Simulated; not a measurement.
**Single-point calculation of LuCuS2**

LuCuS2 (P3m1, 4 atoms in the cell), computed with DFT PBE+U, scalar-relativistic, plane waves, PAW, Ueff = 2.5 eV on Cu d; Ueff = 5 eV on S p, no spin polarisation.

The structure derives from a Materials Project entry. Figures and captions count atoms from 1; the log counts them from 0 in places.

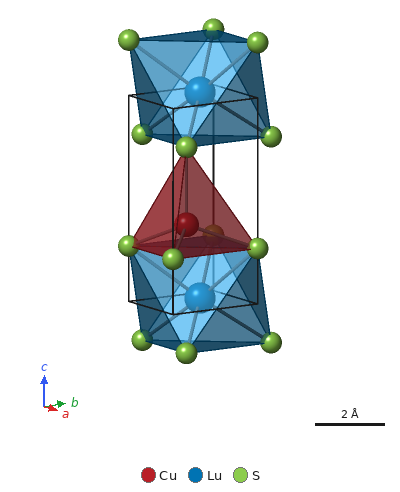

Figure 1. The structure as given in the input (polyhedral view of the cell of the calculation, seen slightly off an axis; polyhedra are completed across the faces of the cell).

Results in brief:

```csv
quantity,value
outcome,converged
space group (tolerance 0.01 Å),P3m1 (156)
electrons treated,56
free energy,−23162.3118 eV
Fermi energy,10.655 eV
gap on the k-point mesh,2.05 eV
pressure,3.49 GPa
largest force (length of the vector),0.207 eV/Å
hardware,"8 threads of Intel Xeon (Granite Rapids), 64 GiB of memory available, shared host"
wall time,1.3 s (CPU time 7.9 s)
peak memory,0.58 GiB
```

The input:
```yaml
crystal:
  lattice:
    - [3.84267669, 0.0, 0.0]
    - [-1.92133834, 3.32785563, 0.0]
    - [0.0, 0.0, 6.08595796]
  atoms:
    - { symbol: Cu, position: [0.6666666667, 0.3333333333, 0.3976766] }
    - { symbol: Lu, position: [0.3333333333, 0.6666666667, 0.0028656] }
    - { symbol: S, position: [0.6666666667, 0.3333333333, 0.77342986] }
    - { symbol: S, position: [0.0, 0.0, 0.26902794] }
basis:
  ecutwfc: 420
kpoints:
  mp_grid: { grid: [6, 6, 4] }
hamiltonian:
  xc: pbe
  hubbard:
    sites: [{ species: Cu, l: d, u_eff: 2.5 }, { species: S, l: p, u_eff: 5.0 }]
scf:
  occupations: { method: gaussian, width: 0.1 }
output:
  forces: true
  stress: true
  eigenvalues: true
```

Command:
```bash
dft run input.yaml --threads 8 --pin off --max-ram 14336MiB --backend cpu --events-out ev --progress --plain --runs-dir out
```

Log:
```
Cu: projections on atomic orbitals take those of the free atom [Ne] 3s2 3p6 3d10 4s1, of charge +0.00 (hamiltonian.pseudopotentials.projection_atoms); the dataset's partial waves leave at most 2.0e-6 of an orbital's norm unspanned inside its sphere
Lu: projections on atomic orbitals take those of the free atom [Kr 4d10] 4f14 5s2 5p6 5d1 6s2, of charge +0.00 (hamiltonian.pseudopotentials.projection_atoms); the dataset's partial waves leave at most 5.1e-5 of an orbital's norm unspanned inside its sphere
S: projections on atomic orbitals take those of the free atom [Ne] 3s2 3p4, of charge +0.00 (hamiltonian.pseudopotentials.projection_atoms); the dataset's partial waves leave at most 1.6e-7 of an orbital's norm unspanned inside its sphere
Engine: dft, x86_64-unknown-linux-gnu
Pseudopotentials: kind: paw
Pseudopotential: Cu, paw, valence charge 19, recommended cutoff 420 eV (normal), Cu.paw
Pseudopotential: Lu, paw, valence charge 25, recommended cutoff 420 eV (normal), Lu.paw
Pseudopotential: S, paw, valence charge 6, recommended cutoff 420 eV (normal), S.paw
Functional definition: PBE
  parameter kappa = 0.804
  parameter beta = 0.06672455060314922
  exchange = pbe_x(kappa = kappa, mu = beta*pi^2/3)
  correlation = pbe_c(beta = beta)
Crystal: 4 atoms, lattice volume = 77.826 Å³
Basis set: ecut = 420 eV, 1509 PW (Γ), exchange–correlation on 54×54×90 points (8 copies of the dense FFT grid, shifted against one another)
Bands: 34, of which v1, the nominal top of the filled ones, is band 28 counted from 1 (27 counted from 0)
Symmetry: 6 space group operations
Space group: P3m1 (ITA 156), of the structure as read, at distance tolerance 4.3e-5 Å
k-points: 24 of 144 (time reversal used)
Non-local potential: Cu, projectors of the file, l = 0: 3, l = 1: 2, l = 2: 3, l = 3: 1
Non-local potential: Lu, projectors of the file, l = 0: 3, l = 1: 2, l = 2: 2, l = 3: 3
Non-local potential: S, projectors of the file, l = 0: 2, l = 1: 2, l = 2: 2
PAW form: soft (Blöchl's): semilocal exchange-correlation on the pseudo side does not see the compensation charge
PAW one-centre angular grid: Cu, 590 points (default); XC on 64 Gauss nodes
PAW one-centre angular grid: Lu, 590 points (default); XC on 64 Gauss nodes
PAW one-centre angular grid: S, 110 points (default); XC on 64 Gauss nodes
Initial density: superposition of atomic densities (chi_scale 0.1, normalization cell, long waves of neutral atoms under a Hubbard term (reshape's long-wave potential 0.07 eV rms, cloud 2.92 Å wide))
Initial wavefunctions: pseudopotential atomic-orbital guess
Functional: x = pbe(κ = 0.804, μ = 0.2195149727645171), c = pbe(β = 0.06672455060314922)
SCF iter   1: F=—  HF=-23166.253383 eV  |F-HF|=—  |Δ(HF+E_count)|=         —  Δρ=2.84e-1  dr2=7.46e1  ethr=3.10e-3  ⟨swp⟩=5.8  Hψ=3901  notcnv=0
preconditioner: auto → LDOS  [metal: Δε(μ)=0.053 eV  Ē_g=8.918 eV  σ=0.100 eV  W_gap=0.28  n_scr=22 (ndim 8)  ℏωp=26.6 eV  f_vac=0.026  D(μ)=2.23/eV (n_scr^D=22)  β→1.0]
SCF iter   2: F=—  HF=-23194.776479 eV  |F-HF|=—  |Δ(HF+E_count)|=    2.85e1  Δρ=4.31e-1  dr2=5.66e1  ethr=3.10e-3  ⟨swp⟩=5.3  Hψ=2908  notcnv=0  defer=25
preconditioner: auto → Resta (q_TF=auto, 2.583 Å⁻¹)  ε∞=5.2  [insulator: Δε(μ)=2.840 eV  Ē_g=13.901 eV  σ=0.100 eV  W_gap=1.00  n_scr=22 (ndim 8)  ℏωp=28.5 eV  f_vac=0.056  D(μ)=0.00/eV (n_scr^D=0)  ε∞_Penn≈5.2  β→0.5]
SCF iter   3: F=—  HF=-23169.862057 eV  |F-HF|=—  |Δ(HF+E_count)|=    2.49e1  Δρ=2.59e-1  dr2=2.25e1  ethr=3.10e-3  ⟨swp⟩=3.5  Hψ=2486  notcnv=0  defer=39
SCF iter   4: F=—  HF=-23162.384916 eV  |F-HF|=—  |Δ(HF+E_count)|=    7.48e0  Δρ=1.66e-2  dr2=2.71e-1  ethr=3.10e-3  ⟨swp⟩=4.1  Hψ=2554  notcnv=0  defer=43
SCF iter   5: F=—  HF=-23162.418808 eV  |F-HF|=—  |Δ(HF+E_count)|=   3.39e-2  Δρ=2.98e-2  dr2=4.96e-1  ethr=4.83e-4  ⟨swp⟩=3.7  Hψ=2326  notcnv=0  defer=42
SCF iter   6: F=—  HF=-23162.377925 eV  |F-HF|=—  |Δ(HF+E_count)|=   4.09e-2  Δρ=2.60e-2  dr2=3.86e-1  ethr=4.83e-4  ⟨swp⟩=3.0  Hψ=1770  notcnv=0  defer=42
SCF iter   7: F=—  HF=-23162.309961 eV  |F-HF|=—  |Δ(HF+E_count)|=   6.80e-2  Δρ=2.49e-3  dr2=9.24e-3  ethr=4.83e-4  ⟨swp⟩=2.0  Hψ=1320  notcnv=0  defer=43
SCF iter   8: F=—  HF=-23162.316029 eV  |F-HF|=—  |Δ(HF+E_count)|=   6.07e-3  Δρ=6.80e-3  dr2=2.18e-2  ethr=1.65e-5  ⟨swp⟩=3.0  Hψ=1576  notcnv=0  defer=43
SCF iter   9: F=—  HF=-23162.311768 eV  |F-HF|=—  |Δ(HF+E_count)|=   4.26e-3  Δρ=5.64e-4  dr2=1.54e-4  ethr=1.65e-5  ⟨swp⟩=2.0  Hψ=1666  notcnv=0  defer=43
SCF iter  10: F=—  HF=-23162.311823 eV  |F-HF|=—  |Δ(HF+E_count)|=   5.49e-5  Δρ=8.88e-5  dr2=1.13e-5  ethr=2.74e-7  ⟨swp⟩=2.8  Hψ=1715  notcnv=0  defer=43
SCF iter  11: F=—  HF=-23162.311831 eV  |F-HF|=—  |Δ(HF+E_count)|=   8.71e-6  Δρ=3.55e-5  dr2=9.72e-7  ethr=2.01e-8  ⟨swp⟩=2.0  Hψ=1394  notcnv=0  defer=43
SCF iter  12: F=—  HF=-23162.311832 eV  |F-HF|=—  |Δ(HF+E_count)|=   8.91e-7  Δρ=1.64e-5  dr2=1.71e-7  ethr=1.74e-9  ⟨swp⟩=2.0  Hψ=1368  notcnv=0  defer=43
SCF iter  13: F=-23162.311832 eV  HF=-23162.311832 eV  |F-HF|=1.75e-8  |Δ(HF+E_count)|=   5.90e-8  Δρ=6.13e-6  dr2=1.94e-8  ethr=1.79e-10  ⟨swp⟩=14.6  Hψ=5803  notcnv=0
SCF 1 converged in 13 iterations: F = -23162.311832 eV  dr2 = 1.94e-8
  greatest PAW one-centre occupation: 1.000 electrons in one spin orbital (limit 2), on the Cu atom at site 0 (counted from 0), in its partial waves of l = 0
```

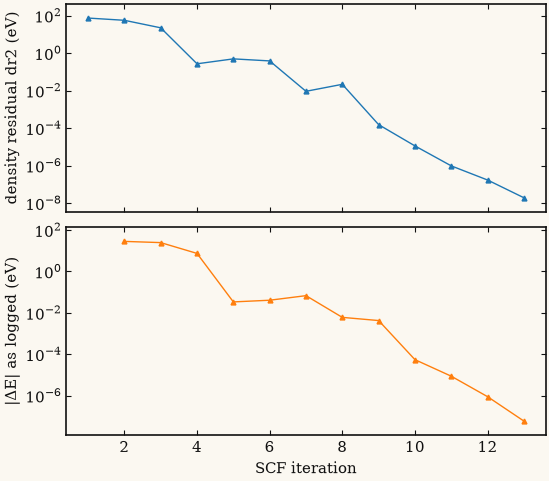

Figure 2. Convergence of the self-consistent field: density residual dr2 and size of the energy change against the SCF iteration. The residual comes down, with one marked jump up, by a factor of about 2.5, at step 8.

```
SCF converged after 13 iterations
Free energy (F): -23162.311832 eV
Harris-Foulkes:  -23162.311832 eV  (|F-HF|=1.75e-8)
Internal energy: -23162.311832 eV  (E = F + TS)
E sigma→0 (E₀):  -23162.311832 eV
Fermi energy:    10.654820 eV
--- Per-component energies (eV) ---
  E_band       = -526.139287
  E_kinetic    = 939.191344
  E_local      = -13177.735203  (includes V_loc(G=0)·N_el)
  E_nonlocal   = 1033.175932
  E_hartree    = 5692.123440
  E_xc         = -504.218934
  E_vxc        = -551.648201  (∫ρ·V_xc dr)
  E_hubbard    = 4.469336  (on-site DFT+U / exact-exchange correction)
  E_vhub       = -28.208942  (the Hubbard potential's part of the band-sum identity)
  E_paw        = -10246.827226  (= ΣΔE_a)
  E_vpaw       = -125.149049  (= ΣTr[D̂ρ^β])
  E_aug_tail   = 0.000321  (compensation charges beyond the density's cutoff)
  E_ewald      = -6902.490843
  E_smearing   = -0.000000  (= −TS)
  E_closure    = 0.000000  (closes the sum)
  Σ components = -23162.311832   (vs F -23162.311832, Δ=0.00e0)
--- Forces (eV/Å), atoms counted from 1 ---
  atom   1  Cu    -0.00000000     0.00000000     0.20746651
  atom   2  Lu     0.00000000    -0.00000000    -0.19827369
  atom   3  S      0.00000000    -0.00000000    -0.00733217
  atom   4  S     -0.00000000     0.00000000    -0.00183748
  max |Σ_I F_I| component: 2.32e-5 eV/Å
--- Stress (GPa, compression-positive) ---
        3.965574       0.000000       0.000000
        0.000000       3.965574      -0.000000
        0.000000      -0.000000       2.550350
  P = ⅓ Tr σ = 3.4938 GPa (34.938 kbar)
--- Band table (eV; the first three rows and the last of 24) ---
  k-point 0: bands = ["-100.7844", "-58.2089", "-58.1808", "-58.1808", "-46.0462", "-16.7586", "-16.6558", "-16.6558", "-2.9772", "-1.3084", "3.9892", "5.0594", "5.0594", "5.1481", "5.2452", "5.2648", "5.2648", "5.2956", "5.5271", "5.5271", "6.5927", "7.2297", "7.2297", "7.8132", "7.8132", "9.4608", "9.6284", "9.6284", "12.5185", "13.0390", "13.0390", "13.1398", "14.5938", "14.5938"]
  k-point 1: bands = ["-100.7849", "-58.2089", "-58.1808", "-58.1808", "-46.0456", "-16.7586", "-16.6557", "-16.6557", "-2.8894", "-1.4679", "4.2927", "5.0613", "5.0613", "5.1167", "5.2488", "5.2655", "5.2655", "5.2956", "5.5137", "5.5137", "6.4349", "7.2348", "7.2348", "7.9118", "7.9118", "9.0778", "9.4498", "9.4498", "12.5513", "12.9557", "12.9557", "13.8272", "15.0252", "15.0252"]
  k-point 2: bands = ["-100.7853", "-58.2088", "-58.1808", "-58.1808", "-46.0452", "-16.7585", "-16.6557", "-16.6557", "-2.7822", "-1.6442", "4.7692", "4.9732", "5.0632", "5.0632", "5.2542", "5.2661", "5.2661", "5.2956", "5.5008", "5.5008", "6.2005", "7.2368", "7.2368", "8.0381", "8.0381", "8.7806", "9.2507", "9.2507", "12.5757", "12.8914", "12.8914", "14.4781", "15.5489", "15.5489"]
  k-point 23: bands = ["-100.7892", "-58.2092", "-58.1828", "-58.1808", "-46.0474", "-16.7858", "-16.7813", "-16.7350", "-2.0029", "-1.0899", "4.0520", "4.3378", "5.1504", "5.2102", "5.2116", "5.2419", "5.2681", "5.2798", "5.2925", "5.4225", "6.0840", "6.2791", "6.6226", "7.5510", "7.8545", "8.2687", "8.4740", "8.5793", "13.1807", "13.7457", "13.7957", "15.3422", "16.5797", "16.6867"]
Occupation matrices written to [file]
```

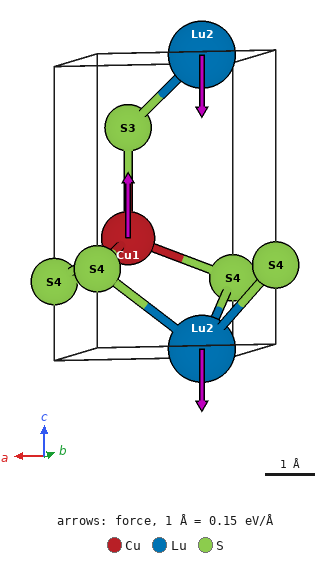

Figure 3. Forces on the atoms as pink arrows (ball-and-stick view of the cell of the calculation, seen at an oblique angle; atoms are numbered from 1 in the order of the input); the smallest are left out. The largest act on Cu1 (0.21 eV/Å); Lu2 (0.20 eV/Å). The geometry is not a stationary point of this energy.

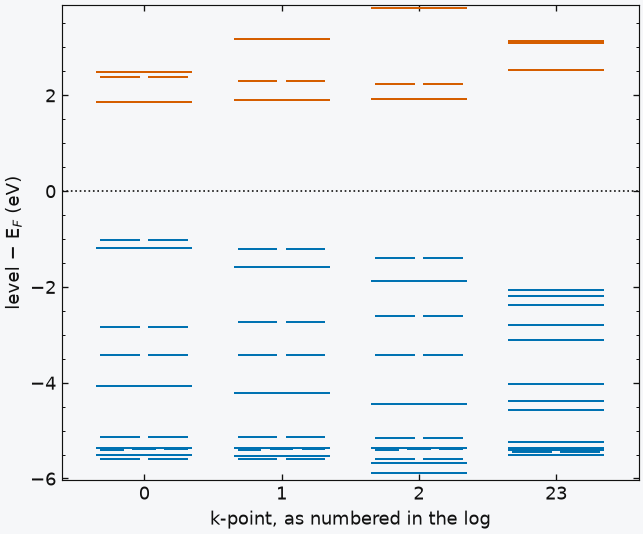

Figure 4. Kohn–Sham levels near the Fermi level (dotted) at the few k-points that the log prints; levels within 0.02 eV of each other stand side by side. Among these points the highest filled and lowest empty levels are 2.89 eV apart; the gap on the full mesh, 2.05 eV, has an edge at a point that isn't printed.
